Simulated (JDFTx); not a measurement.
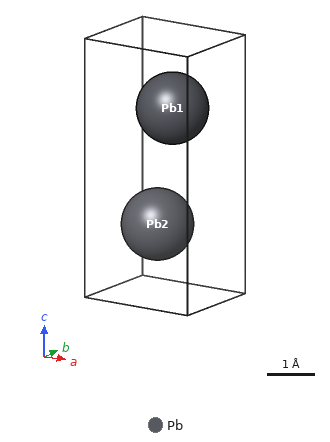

Figure 1. The input geometry (spheres-only view of the cell of the calculation, seen slightly off an axis; atoms are numbered from 1 in the order of the input). An atom can appear more than once, as a periodic image.

Geometry relaxation of Pb (part 1 of 3)

The run: geometry relaxation of Pb (2 atoms in the cell). Method and program: Kohn-Sham DFT of a periodic cell, SCAN, SG15-PBE-1.2, no spin polarisation (JDFTx 1.7.0 (patched build)).

The structure derives from an entry of the Crystallography Open Database.

**What the program printed**
```
*************** JDFTx 1.7.0 (patched build) ***************

Input parsed successfully to the following command list (including defaults):
[... the input with its defaults ...]

---------- Setting up symmetries ----------

Found 24 point-group symmetries of the bravais lattice
Found 24 space-group symmetries with basis
Applied RMS atom displacement 3.7968e-10 bohrs to make symmetries exact.

---------- Initializing the Grid ----------
R =
[      6.57625     -3.28812            0  ]
[            0       5.6952            0  ]
[            0            0      10.5636  ]
unit cell volume = 395.638
G =
[   0.955436   0.551621         -0  ]
[          0    1.10324          0  ]
[          0         -0   0.594798  ]
Minimum fftbox size, Smin = [  56  56  88  ]
Chosen fftbox size, S = [  56  56  90  ]

---------- Initializing tighter grid for wavefunction operations ----------
R =
[      6.57625     -3.28812            0  ]
[            0       5.6952            0  ]
[            0            0      10.5636  ]
unit cell volume = 395.638
G =
[   0.955436   0.551621         -0  ]
[          0    1.10324          0  ]
[          0         -0   0.594798  ]
Minimum fftbox size, Smin = [  40  40  64  ]
Chosen fftbox size, S = [  40  40  64  ]

---------- Exchange Correlation functional ----------
Initialized LibXC exchange functional 'SCAN exchange of Sun, Ruzsinszky, and Perdew'
Initialized LibXC correlation functional 'SCAN correlation of Sun, Ruzsinszky, and Perdew'

---------- Setting up pseudopotentials ----------
Width of ionic core gaussian charges (only for fluid interactions / plotting) set to 0

Reading pseudopotential file 'pseudo/Pb.upf':
  'Pb' pseudopotential, 'PBE' functional
  Generated using ONCVPSP code by D. R. Hamann
  14 valence electrons, 0 orbitals, 8 projectors, 602 radial grid points, with lMax = 3
  Core radius for overlap checks: 3.09 bohrs.

Initialized 1 species with 2 total atoms.

Folded 1 k-points by 2x2x1 to 4 k-points.

---------- Setting up k-points, bands, fillings ----------
Reduced to 2 k-points under symmetry.
Computing the number of bands and number of electrons
Calculating initial fillings.
nElectrons:  28.000000   nBands: 21   nStates: 2

----- Setting up reduced wavefunction bases (one per k-point) -----
average nbasis = 4758.250 , ideal nbasis = 4780.590

---------- Setting up ewald sum ----------
Optimum gaussian width for ewald sums = 2.609181 bohr.
Real space sum over 1521 unit cells with max indices [  6  6  4  ]
Reciprocal space sum over 2057 terms with max indices [  5  5  8  ]

---------- Allocating electronic variables ----------
Initializing wave functions:  (No orbitals for LCAO)  bandwidth-limited random numbers

--------- Lattice Minimization ---------

Setting the auxilliary hamiltonian equal to the subspace hamiltonian.

-------- Electronic minimization -----------
Will mix electronic and kinetic density at each iteration.
	FillingsUpdate:  mu: +1.001407373  nElectrons: 28.000000
	FillingsUpdate:  mu: -0.063164320  nElectrons: 28.000000
SCF: Cycle:  0   F: -105.138621679543618   dF: -2.691e+01   |Residual|: 5.630e+00   |deigs|: 1.307e+00
	FillingsUpdate:  mu: +0.196344340  nElectrons: 28.000000
SCF: Cycle:  1   F: -109.351747567385516   dF: -4.213e+00   |Residual|: 6.884e+00   |deigs|: 2.314e-01
	FillingsUpdate:  mu: +0.005210175  nElectrons: 28.000000
SCF: Cycle:  2   F: -106.346382956540481   dF: +3.005e+00   |Residual|: 1.064e+01   |deigs|: 3.155e-01
	FillingsUpdate:  mu: +0.490017719  nElectrons: 28.000000
SCF: Cycle:  3   F: -111.681460143483903   dF: -5.335e+00   |Residual|: 2.261e+00   |deigs|: 1.264e+00
	FillingsUpdate:  mu: +0.403571365  nElectrons: 28.000000
SCF: Cycle:  4   F: -112.190342002605504   dF: -5.089e-01   |Residual|: 2.121e+00   |deigs|: 3.599e-01
	FillingsUpdate:  mu: +0.427921014  nElectrons: 28.000000
SCF: Cycle:  5   F: -112.320628589063716   dF: -1.303e-01   |Residual|: 5.946e-01   |deigs|: 9.351e-02
	FillingsUpdate:  mu: +0.420592907  nElectrons: 28.000000
SCF: Cycle:  6   F: -112.330428859699850   dF: -9.800e-03   |Residual|: 5.869e-01   |deigs|: 5.118e-03
	FillingsUpdate:  mu: +0.441652047  nElectrons: 28.000000
SCF: Cycle:  7   F: -112.365145534593296   dF: -3.472e-02   |Residual|: 1.831e-01   |deigs|: 5.869e-02
	FillingsUpdate:  mu: +0.442480306  nElectrons: 28.000000
SCF: Cycle:  8   F: -112.365666049230967   dF: -5.205e-04   |Residual|: 1.297e-01   |deigs|: 3.048e-03
	FillingsUpdate:  mu: +0.441670108  nElectrons: 28.000000
SCF: Cycle:  9   F: -112.366255089107369   dF: -5.890e-04   |Residual|: 9.193e-03   |deigs|: 6.125e-03
	FillingsUpdate:  mu: +0.441881994  nElectrons: 28.000000
SCF: Cycle: 10   F: -112.366268466859694   dF: -1.338e-05   |Residual|: 6.032e-03   |deigs|: 1.128e-03
	FillingsUpdate:  mu: +0.441933664  nElectrons: 28.000000
SCF: Cycle: 11   F: -112.366270730349953   dF: -2.263e-06   |Residual|: 1.484e-03   |deigs|: 2.220e-04
	FillingsUpdate:  mu: +0.441931334  nElectrons: 28.000000
SCF: Cycle: 12   F: -112.366271264187660   dF: -5.338e-07   |Residual|: 4.795e-04   |deigs|: 8.936e-05
	FillingsUpdate:  mu: +0.441938729  nElectrons: 28.000000
SCF: Cycle: 13   F: -112.366271293183047   dF: -2.900e-08   |Residual|: 4.406e-04   |deigs|: 1.754e-05
	FillingsUpdate:  mu: +0.441943410  nElectrons: 28.000000
SCF: Cycle: 14   F: -112.366271307903986   dF: -1.472e-08   |Residual|: 7.407e-05   |deigs|: 2.453e-05
	FillingsUpdate:  mu: +0.441943081  nElectrons: 28.000000
SCF: Cycle: 15   F: -112.366271309557078   dF: -1.653e-09   |Residual|: 2.927e-05   |deigs|: 4.725e-06
	FillingsUpdate:  mu: +0.441942928  nElectrons: 28.000000
SCF: Cycle: 16   F: -112.366271309758517   dF: -2.014e-10   |Residual|: 5.022e-06   |deigs|: 3.720e-06
	FillingsUpdate:  mu: +0.441942946  nElectrons: 28.000000
SCF: Cycle: 17   F: -112.366271309796801   dF: -3.828e-11   |Residual|: 4.590e-06   |deigs|: 2.563e-06
SCF: Converged (|Delta E|<1.000000e-09 for 2 iters).

Setting wave functions to eigenvectors of Hamiltonian
# Lattice vectors:
R =
[      6.57625     -3.28812            0  ]
[            0       5.6952            0  ]
[            0            0      10.5636  ]
unit cell volume = 395.638

# Strain tensor in Cartesian coordinates:
[            0            0            0  ]
[            0            0            0  ]
[            0            0            0  ]

# Stress tensor in Cartesian coordinates [Eh/a0^3]:
[   0.00063685            0            0  ]
[            0   0.00063685            0  ]
[            0            0  -0.00147792  ]

# Ionic positions in lattice coordinates:
ion Pb   0.666666666666667   0.333333333333333   0.750000000000000 1
ion Pb   0.333333333333333   0.666666666666667   0.250000000000000 1

# Forces in Cartesian coordinates:
force Pb  -0.000000000000000   0.000000000000000   0.000000000000000 1
force Pb   0.000000000000000   0.000000000000000   0.000000000000000 1

# Energy components:
   Eewald =      -97.1485913505677132
       EH =       19.1170562293567663
     Eloc =      -35.2947563078523245
      Enl =      -40.0271563991395709
      Exc =      -13.4931912787278012
       KE =       54.4821221569581695
-------------------------------------
     Etot =     -112.3645169499724688
       TS =        0.0017543598243305
-------------------------------------
        F =     -112.3662713097968009

LatticeMinimize: Iter:   0  F: -112.366271309796801  |grad|_K:  9.327e-02

-------- Electronic minimization -----------
Will mix electronic and kinetic density at each iteration.
	FillingsUpdate:  mu: +0.441942946  nElectrons: 28.000000
	FillingsUpdate:  mu: +0.445532315  nElectrons: 28.000000
SCF: Cycle:  0   F: -112.374397503454787   dF: -1.621e-02   |Residual|: 1.003e-01   |deigs|: 6.355e-04
	FillingsUpdate:  mu: +0.443750242  nElectrons: 28.000000
SCF: Cycle:  1   F: -112.374599925957597   dF: -2.024e-04   |Residual|: 5.226e-02   |deigs|: 1.400e-03
	FillingsUpdate:  mu: +0.441580696  nElectrons: 28.000000
SCF: Cycle:  2   F: -112.374684799616219   dF: -8.487e-05   |Residual|: 5.445e-03   |deigs|: 1.507e-03
	FillingsUpdate:  mu: +0.441477964  nElectrons: 28.000000
SCF: Cycle:  3   F: -112.374700669096725   dF: -1.587e-05   |Residual|: 2.854e-03   |deigs|: 1.658e-04
	FillingsUpdate:  mu: +0.441178010  nElectrons: 28.000000
SCF: Cycle:  4   F: -112.374705766496007   dF: -5.097e-06   |Residual|: 8.641e-04   |deigs|: 1.355e-04
	FillingsUpdate:  mu: +0.441129497  nElectrons: 28.000000
SCF: Cycle:  5   F: -112.374706128688132   dF: -3.622e-07   |Residual|: 4.541e-04   |deigs|: 2.747e-05
	FillingsUpdate:  mu: +0.441083328  nElectrons: 28.000000
SCF: Cycle:  6   F: -112.374706350347793   dF: -2.217e-07   |Residual|: 2.041e-04   |deigs|: 1.701e-05
	FillingsUpdate:  mu: +0.441095316  nElectrons: 28.000000
SCF: Cycle:  7   F: -112.374706375277228   dF: -2.493e-08   |Residual|: 1.146e-04   |deigs|: 4.966e-06
	FillingsUpdate:  mu: +0.441112302  nElectrons: 28.000000
SCF: Cycle:  8   F: -112.374706382945021   dF: -7.668e-09   |Residual|: 3.380e-05   |deigs|: 7.540e-06
	FillingsUpdate:  mu: +0.441115068  nElectrons: 28.000000
SCF: Cycle:  9   F: -112.374706383984005   dF: -1.039e-09   |Residual|: 1.356e-05   |deigs|: 2.102e-06
	FillingsUpdate:  mu: +0.441116787  nElectrons: 28.000000
SCF: Cycle: 10   F: -112.374706384148112   dF: -1.641e-10   |Residual|: 6.248e-06   |deigs|: 5.443e-07
	FillingsUpdate:  mu: +0.441116966  nElectrons: 28.000000
SCF: Cycle: 11   F: -112.374706384180939   dF: -3.283e-11   |Residual|: 2.220e-06   |deigs|: 1.216e-07
SCF: Converged (|Delta E|<1.000000e-09 for 2 iters).

Setting wave functions to eigenvectors of Hamiltonian
LatticeMinimize: 	Wolfe criterion not satisfied: alpha: 1  (E-E0)/|gdotd0|: -0.969546  gdotd/gdotd0: 0.945469 (taking cubic step)

-------- Electronic minimization -----------
Will mix electronic and kinetic density at each iteration.
	FillingsUpdate:  mu: +0.441116966  nElectrons: 28.000000
	FillingsUpdate:  mu: +0.448829641  nElectrons: 28.000000
SCF: Cycle:  0   F: -112.388821989838902   dF: -6.431e-02   |Residual|: 1.998e-01   |deigs|: 2.545e-03
	FillingsUpdate:  mu: +0.445252696  nElectrons: 28.000000
SCF: Cycle:  1   F: -112.389671459926291   dF: -8.495e-04   |Residual|: 1.040e-01   |deigs|: 2.628e-03
	FillingsUpdate:  mu: +0.440852116  nElectrons: 28.000000
SCF: Cycle:  2   F: -112.390028124415949   dF: -3.567e-04   |Residual|: 1.107e-02   |deigs|: 3.145e-03
	FillingsUpdate:  mu: +0.440707969  nElectrons: 28.000000
SCF: Cycle:  3   F: -112.390100463228279   dF: -7.234e-05   |Residual|: 5.942e-03   |deigs|: 4.234e-04
	FillingsUpdate:  mu: +0.440071412  nElectrons: 28.000000
SCF: Cycle:  4   F: -112.390120267780105   dF: -1.980e-05   |Residual|: 1.735e-03   |deigs|: 2.683e-04
	FillingsUpdate:  mu: +0.439958633  nElectrons: 28.000000
SCF: Cycle:  5   F: -112.390121046095103   dF: -7.783e-07   |Residual|: 9.307e-04   |deigs|: 4.940e-05
	FillingsUpdate:  mu: +0.439843745  nElectrons: 28.000000
SCF: Cycle:  6   F: -112.390121679487422   dF: -6.334e-07   |Residual|: 3.862e-04   |deigs|: 3.783e-05
	FillingsUpdate:  mu: +0.439865476  nElectrons: 28.000000
SCF: Cycle:  7   F: -112.390121726861921   dF: -4.737e-08   |Residual|: 2.492e-04   |deigs|: 8.799e-06
	FillingsUpdate:  mu: +0.439893424  nElectrons: 28.000000
SCF: Cycle:  8   F: -112.390121762472134   dF: -3.561e-08   |Residual|: 7.812e-05   |deigs|: 1.530e-05
	FillingsUpdate:  mu: +0.439897313  nElectrons: 28.000000
SCF: Cycle:  9   F: -112.390121765819856   dF: -3.348e-09   |Residual|: 3.364e-05   |deigs|: 3.395e-06
	FillingsUpdate:  mu: +0.439902744  nElectrons: 28.000000
SCF: Cycle: 10   F: -112.390121766212175   dF: -3.923e-10   |Residual|: 1.306e-05   |deigs|: 1.701e-06
	FillingsUpdate:  mu: +0.439902848  nElectrons: 28.000000
SCF: Cycle: 11   F: -112.390121766293589   dF: -8.141e-11   |Residual|: 5.786e-06   |deigs|: 2.116e-07
SCF: Converged (|Delta E|<1.000000e-09 for 2 iters).

Setting wave functions to eigenvectors of Hamiltonian
# Lattice vectors:
R =
[       6.4843     -3.24215            0  ]
[            0      5.61557            0  ]
[            0            0      10.9099  ]
unit cell volume = 397.262

# Strain tensor in Cartesian coordinates:
[    -0.013982            0            0  ]
[            0    -0.013982            0  ]
[            0            0    0.0327845  ]

# Stress tensor in Cartesian coordinates [Eh/a0^3]:
[  0.000586554            0            0  ]
[            0  0.000586554            0  ]
[            0            0   -0.0011855  ]

# Ionic positions in lattice coordinates:
ion Pb   0.666666666666667   0.333333333333333   0.750000000000000 1
ion Pb   0.333333333333333   0.666666666666667   0.250000000000000 1

# Forces in Cartesian coordinates:
force Pb  -0.000000000000000  -0.000000000000000  -0.000000000000000 1
force Pb   0.000000000000000   0.000000000000000   0.000000000000000 1

# Energy components:
   Eewald =      -97.0090868455466193
       EH =       19.2046186779774750
     Eloc =      -35.5214372274269863
      Enl =      -40.0441271927376192
      Exc =      -13.4903552685132961
       KE =       54.4720204497631002
-------------------------------------
     Etot =     -112.3883674064839511
       TS =        0.0017543598096385
-------------------------------------
        F =     -112.3901217662935892

LatticeMinimize: Iter:   1  F: -112.390121766293589  |grad|_K:  7.830e-02  alpha:  3.000e+00  linmin: -9.980e-01

-------- Electronic minimization -----------
Will mix electronic and kinetic density at each iteration.
	FillingsUpdate:  mu: +0.439902848  nElectrons: 28.000000
	FillingsUpdate:  mu: +0.524543582  nElectrons: 28.000000
SCF: Cycle:  0   F: -112.364520326112981   dF: -2.860e+00   |Residual|: 1.391e+00   |deigs|: 1.120e-01
	FillingsUpdate:  mu: +0.502375798  nElectrons: 28.000000
SCF: Cycle:  1   F: -112.416757401569143   dF: -5.224e-02   |Residual|: 7.162e-01   |deigs|: 2.193e-02
	FillingsUpdate:  mu: +0.473110844  nElectrons: 28.000000
SCF: Cycle:  2   F: -112.445168160178071   dF: -2.841e-02   |Residual|: 9.124e-02   |deigs|: 2.454e-02
	FillingsUpdate:  mu: +0.470457058  nElectrons: 28.000000
SCF: Cycle:  3   F: -112.446409068257807   dF: -1.241e-03   |Residual|: 5.796e-02   |deigs|: 3.135e-03
	FillingsUpdate:  mu: +0.463764885  nElectrons: 28.000000
SCF: Cycle:  4   F: -112.446992422470515   dF: -5.834e-04   |Residual|: 2.872e-02   |deigs|: 3.400e-03
	FillingsUpdate:  mu: +0.461405991  nElectrons: 28.000000
SCF: Cycle:  5   F: -112.447097110200161   dF: -1.047e-04   |Residual|: 1.590e-02   |deigs|: 1.664e-03
	FillingsUpdate:  mu: +0.460116809  nElectrons: 28.000000
SCF: Cycle:  6   F: -112.447148934241312   dF: -5.182e-05   |Residual|: 1.229e-02   |deigs|: 1.513e-03
	FillingsUpdate:  mu: +0.460630554  nElectrons: 28.000000
SCF: Cycle:  7   F: -112.447170149914044   dF: -2.122e-05   |Residual|: 1.618e-03   |deigs|: 5.766e-04
	FillingsUpdate:  mu: +0.460623746  nElectrons: 28.000000
SCF: Cycle:  8   F: -112.447171984172414   dF: -1.834e-06   |Residual|: 8.651e-04   |deigs|: 9.490e-05
	FillingsUpdate:  mu: +0.460723299  nElectrons: 28.000000
SCF: Cycle:  9   F: -112.447172445827633   dF: -4.617e-07   |Residual|: 3.994e-04   |deigs|: 5.033e-05
	FillingsUpdate:  mu: +0.460736119  nElectrons: 28.000000
SCF: Cycle: 10   F: -112.447172490775714   dF: -4.495e-08   |Residual|: 8.474e-05   |deigs|: 3.619e-05
	FillingsUpdate:  mu: +0.460730281  nElectrons: 28.000000
SCF: Cycle: 11   F: -112.447172497863633   dF: -7.088e-09   |Residual|: 2.460e-05   |deigs|: 6.454e-06
	FillingsUpdate:  mu: +0.460729633  nElectrons: 28.000000
SCF: Cycle: 12   F: -112.447172498990611   dF: -1.127e-09   |Residual|: 1.310e-05   |deigs|: 1.686e-06
	FillingsUpdate:  mu: +0.460729123  nElectrons: 28.000000
SCF: Cycle: 13   F: -112.447172499283170   dF: -2.926e-10   |Residual|: 1.295e-05   |deigs|: 1.699e-06
	FillingsUpdate:  mu: +0.460728588  nElectrons: 28.000000
SCF: Cycle: 14   F: -112.447172499383981   dF: -1.008e-10   |Residual|: 4.164e-06   |deigs|: 3.653e-07
SCF: Converged (|Delta E|<1.000000e-09 for 2 iters).

Setting wave functions to eigenvectors of Hamiltonian
# Lattice vectors:
R =
[      6.01959      -3.0098            0  ]
[            0      5.21312            0  ]
[            0            0      12.4663  ]
unit cell volume = 391.204

# Strain tensor in Cartesian coordinates:
[   -0.0846462            0            0  ]
[            0   -0.0846462            0  ]
[            0            0     0.180125  ]

# Stress tensor in Cartesian coordinates [Eh/a0^3]:
[  5.77832e-05            0            0  ]
[            0  5.77832e-05            0  ]
[            0            0 -0.000244593  ]

# Ionic positions in lattice coordinates:
ion Pb   0.666666666666667   0.333333333333333   0.750000000000000 1
ion Pb   0.333333333333333   0.666666666666667   0.250000000000000 1

# Forces in Cartesian coordinates:
force Pb   0.000000000000000  -0.000000000000000   0.000000000000000 1
force Pb  -0.000000000000000  -0.000000000000000   0.000000000000000 1

# Energy components:
   Eewald =      -96.5277208321284377
       EH =       19.9891896127180750
     Eloc =      -36.8192065277759113
      Enl =      -40.0514661719312244
      Exc =      -13.5294871216311083
       KE =       54.4932729011742367
-------------------------------------
     Etot =     -112.4454181395743717
       TS =        0.0017543598096065
-------------------------------------
        F =     -112.4471724993839814

LatticeMinimize: Iter:   2  F: -112.447172499383981  |grad|_K:  1.374e-02  alpha:  9.975e-01  linmin: -9.567e-01

-------- Electronic minimization -----------
Will mix electronic and kinetic density at each iteration.
	FillingsUpdate:  mu: +0.460728588  nElectrons: 28.000000
	FillingsUpdate:  mu: +0.466755578  nElectrons: 28.000000
SCF: Cycle:  0   F: -112.444131300763715   dF: -1.186e-01   |Residual|: 3.329e-01   |deigs|: 5.026e-03
	FillingsUpdate:  mu: +0.461931052  nElectrons: 28.000000
SCF: Cycle:  1   F: -112.447304905419955   dF: -3.174e-03   |Residual|: 1.829e-01   |deigs|: 9.079e-03
	FillingsUpdate:  mu: +0.454581520  nElectrons: 28.000000
[... 10 further cycles ...]
SCF: Cycle: 12   F: -112.449374039768188   dF: -6.724e-10   |Residual|: 1.609e-05   |deigs|: 3.961e-06
	FillingsUpdate:  mu: +0.454929315  nElectrons: 28.000000
SCF: Cycle: 13   F: -112.449374039897251   dF: -1.291e-10   |Residual|: 3.086e-06   |deigs|: 1.196e-06
SCF: Converged (|Delta E|<1.000000e-09 for 2 iters).

Setting wave functions to eigenvectors of Hamiltonian
# Lattice vectors:
R =
[      5.97242     -2.98621            0  ]
[            0      5.17227            0  ]
[            0            0      12.8864  ]
unit cell volume = 398.074

# Strain tensor in Cartesian coordinates:
[   -0.0918196            0            0  ]
[            0   -0.0918196            0  ]
[            0            0     0.219894  ]

# Stress tensor in Cartesian coordinates [Eh/a0^3]:
[ -3.21181e-05            0            0  ]
[            0 -3.21181e-05            0  ]
[            0            0 -8.56754e-05  ]

# Ionic positions in lattice coordinates:
ion Pb   0.666666666666667   0.333333333333333   0.750000000000000 1
ion Pb   0.333333333333333   0.666666666666667   0.250000000000000 1

# Forces in Cartesian coordinates:
force Pb  -0.000000000000000   0.000000000000000   0.000000000000000 1
force Pb   0.000000000000000  -0.000000000000000  -0.000000000000000 1

# Energy components:
   Eewald =      -95.5411966221267903
       EH =       20.6898205395553205
     Eloc =      -38.5075407603503450
      Enl =      -40.0564736298756543
      Exc =      -13.5296789258298400
       KE =       54.4974497185396700
-------------------------------------
     Etot =     -112.4476196800876409
       TS =        0.0017543598096139
-------------------------------------
        F =     -112.4493740398972506

LatticeMinimize: Iter:   3  F: -112.449374039897251  |grad|_K:  5.258e-03  alpha:  1.000e+00  linmin: -6.929e-01
```

Command: `jdftx -c 1 -i Pb.in -o Pb.out`.
